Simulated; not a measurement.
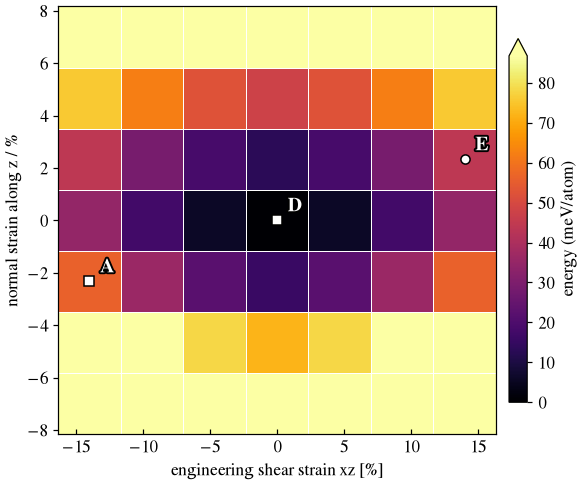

W₃N₄ (Pm-3m, No. 221; 7 atoms in the cell). The energy is mapped over two homogeneous strains (x, y and z along the cube axes). The first coordinate is: engineering shear strain xz; the second: normal strain along z. Nothing is relaxed (symmetry fixes all fractional coordinates). Grid: 7 × 7 points; 28 points were computed and 21 follow by symmetry. Points are written as (first, second). All energies are given in meV/atom relative to the lowest grid point. The calculation used DFT LDA, scalar-relativistic, plane waves, PAW. Settings: cutoff 520 eV, k-mesh 10×10×10, gaussian smearing 0.15 eV, no spin polarisation.

The picture shows one coloured cell a grid point, one colour for all values above the top of the scale, lettered points.

Is D the lowest point of the computed grid?

Yes. D, at (0.0 %, 0.00 %), has the lowest energy of the grid.

Which space group has the cell at each letter?

A: P2/m; D: Pm-3m; E: P2/m.

PAW datasets: the set soft_1.

Timing: the run behind this (7 atoms in its input) took 14 min of wall time on 4 threads of Arm Neoverse N1. The command was `dft run input.yaml --threads 4 --pin off --max-ram 8192MiB --backend cpu --events-out ev --progress --plain --runs-dir out`. The host was shared with other jobs. The program was a development build.
